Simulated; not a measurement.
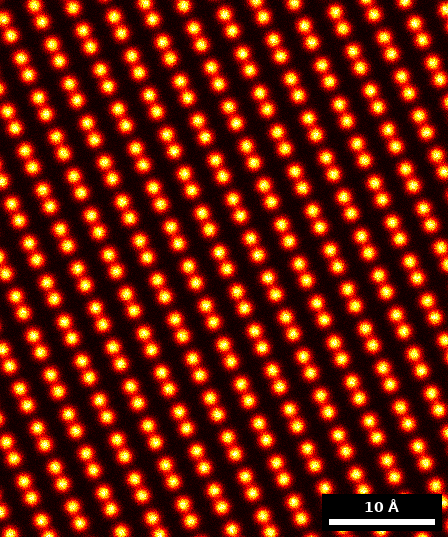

An image along [010] of one of the structures below (computed or model cells, partly hypothetical, each in its standard cell). The image is simulated as a sum over atoms of Z^1.8, blurred by a 1.10 Å probe (no channelling). Shot noise was added.

A. Cl
Space group Cmce (No. 64). a = 6.529 Å, b = 4.145 Å, c = 8.266 Å, α = 90.00°, β = 90.00°, γ = 90.00°
```tsv
atom	site	symmetry	x	y	z
Cl	8f	m..	0.5000	0.6196	0.1058
```

B. Sc
Space group P6_3/mmc (No. 194). a = 3.228 Å, b = 3.228 Å, c = 4.989 Å, α = 90.00°, β = 90.00°, γ = 120.00°
```json
{"atom": "Sc", "site": "2c", "symmetry": "-6m2", "x": "0.3333", "y": "0.6667", "z": "0.2500"}
```

C. I
Space group Cmce (No. 64). a = 7.740 Å, b = 4.625 Å, c = 9.889 Å, α = 90.00°, β = 90.00°, γ = 90.00°
| atom | site | symmetry | x | y | z |
| --- | --- | --- | --- | --- | --- |
| I | 8f | m.. | 0.5000 | 0.6543 | 0.1200 |

D. Sb
Space group R-3m:H (No. 166). a = 4.393 Å, b = 4.393 Å, c = 11.808 Å, α = 90.00°, β = 90.00°, γ = 120.00°
```csv
atom,site,symmetry,x,y,z
Sb,6c,3m,0.0000,0.0000,0.2311
```

Which of them gives this image?

Answer. A, Cl. Along [010] the projected cells are A 3.26 × 4.13 Å, 90°; B 2.80 × 4.99 Å, 90°; C 3.87 × 4.94 Å, 90°; D 3.80 × 4.14 Å, 108°. The image repeats as A does.

Structure A: the geometry relaxed with DFT, r2SCAN, plane waves (500 eV) with PAW, scalar-relativistic.

Time and hardware: 4 timed runs behind this (inputs of 2 to 4 atoms) needed 8.2 to 67 s of wall time each, on 1 to 4 threads of Intel Xeon Platinum 8259CL (Skylake/Cascade Lake), where recorded. For example: r2SCAN relaxation, 67 s on one thread. Launch command of the longest: `dft run input.yaml --threads 1 --pin off --max-ram 3584MiB --backend cpu --events-out ev --progress --plain --runs-dir out`. Some hosts were shared with other jobs. The program was a development build.
